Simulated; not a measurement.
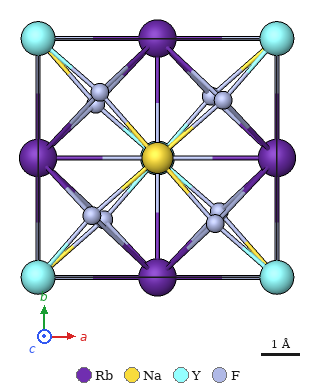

Starting structure of a crystal of Rb2NaYF6 (set up in I4/m). Style: ball-and-stick. Shown: the conventional cell (2 times the calculation's cell), along the c axis. Lengths and directions refer to the drawn axes.

Case: mode 1 (-49.4 1/cm) frozen in at 0.15 Å; cell and atoms relaxed.

Computed with DFT PBE, scalar-relativistic, plane waves, PAW.

The input:
```yaml
crystal:
  lattice:
    - [0.0, 4.5023761834, 4.5023761834]
    - [4.5023761834, 0.0, 4.5023761834]
    - [4.5023761834, 4.5023761834, 0.0]
  atoms:
    - { symbol: Rb, position: [0.25, 0.25, 0.25] }
    - { symbol: Rb, position: [0.75, 0.75, 0.75] }
    - { symbol: Na, position: [0.5, 0.5, 0.5] }
    - { symbol: "Y", position: [0.0, 0.0, 0.0] }
    - { symbol: F, position: [0.7415410302, 0.2584589698, 0.2251432286] }
    - { symbol: F, position: [0.2251432286, 0.7748567714, 0.2584589698] }
    - { symbol: F, position: [0.2584589698, 0.7415410302, 0.7748567714] }
    - { symbol: F, position: [0.7748567714, 0.2251432286, 0.7415410302] }
    - { symbol: F, position: [0.2418010992, 0.2418010992, 0.7581989008] }
    - { symbol: F, position: [0.7581989008, 0.7581989008, 0.2418010992] }
basis:
  ecutwfc: 420
kpoints:
  mp_grid: { grid: [6, 6, 6] }
hamiltonian:
  xc: pbe
scf:
  occupations: { method: gaussian, width: 0.05 }
output:
  forces: true
  stress: true
  eigenvalues: true
relax:
  adjacent_minimum: "off"
  f_tol: 0.008
  max_steps: 80
  cell: { stress_tol: 0.08 }
```

Launched with:
```bash
dft run input.yaml --threads 2 --pin off --max-ram 5120MiB --backend cpu --events-out ev --progress --plain --runs-dir out
```

### What does the optimiser find from here?

After 6 accepted moves (8 points after the start) the energy has fallen by 10.6 meV per cell of the calculation. The largest force component goes from 0.048 to 0.0014 eV/Å. The pressure goes from −0.06 to 0.00 GPa. The line search rejected the trial step at point 6 of the run, counted from 0. At 1 point the geometry stayed and the basis and grid were re-selected for the new cell (energy shift of less than 0.05 meV per cell of the calculation at most each time). The largest moves relative to the cell, 0.17 Å, are those of F5, F6, F7 and F8. F7 goes along [1 −1 0]. Rb and Y and Na stay in place. The drawn cell changes at constant volume: a = b 6.367 → 6.349 Å (−0.3 %), c 9.005 → 9.058 Å (+0.6 %). Some distances before and after: Rb1–F5 3.292 → 3.421 Å, Rb1–F5 (another image) 3.080 → 2.974 Å, Na3–F10 2.325 → 2.347 Å, Rb1–F10 3.185 → 3.175 Å. Among the angles between lasting bonds that change: Na3–F5–Y4 172.4° → 163.8°, Rb1–F5–Rb2 93.9° → 99.2°, Rb1–F5–Rb1 175.3° → 171.3°. The space group stays I4/m (No. 87). Cost: 93 s on 2 threads of Arm Neoverse V1 (shared host), peak memory 0.63 GiB.

After the run, drawn alike:

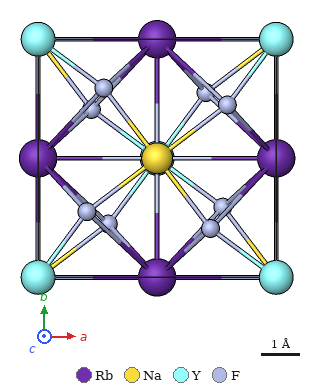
